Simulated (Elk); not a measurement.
Structure data:

```xyz
8
Lattice="5.4319 0.0000 0.0000 0.0000 5.4319 0.0000 0.0000 0.0000 5.4319" Properties=species:S:1:pos:R:3 pbc="T T T"
Y     2.7159    0.0000    0.0000
S     0.0000    0.0000    0.0000
Y     2.7159    2.7159    2.7159
S     0.0000    2.7159    2.7159
Y     0.0000    0.0000    2.7159
S     2.7159    0.0000    2.7159
Y     0.0000    2.7159    0.0000
S     2.7159    2.7159    0.0000
```

**What crystal do these data define?**

The stoichiometry is YS. It is face-centred cubic, space group Fm-3m (No. 225). The structure is of the kind named rock salt (NaCl type). Content of the cell: 4 Y, 4 S (Z = 4). The polyhedra are YS6 octahedra; they share corners and edges. The Y atoms are each bonded to six S in an octahedral arrangement at 2.72 Å. S is surrounded by six Y in an octahedral arrangement at 2.72 Å. The bonds build a three-dimensional framework.

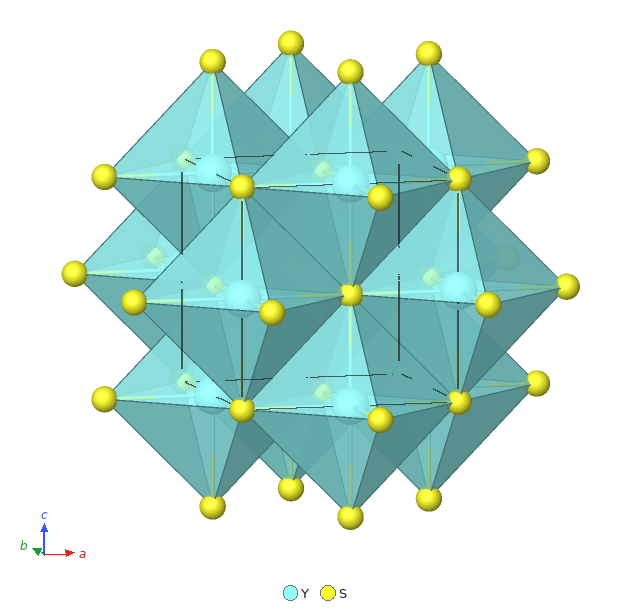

A polyhedral rendering, viewed slightly off an axis. Thin lines show the conventional unit cell, with boundary atoms drawn in all their periodic places. Some neighbours outside the box are added. Colours: yttrium teal, sulfur yellow.

The structure comes from a structure as deposited in the Crystallography Open Database. The cell was then strained or its atoms displaced on purpose. Elk was used for an electronic-structure calculation on it.

Cost: the Elk run behind this (2 atoms in its input) took 16 s on one thread (processor not recorded). Launch command: `OMP_NUM_THREADS=1 elk`.
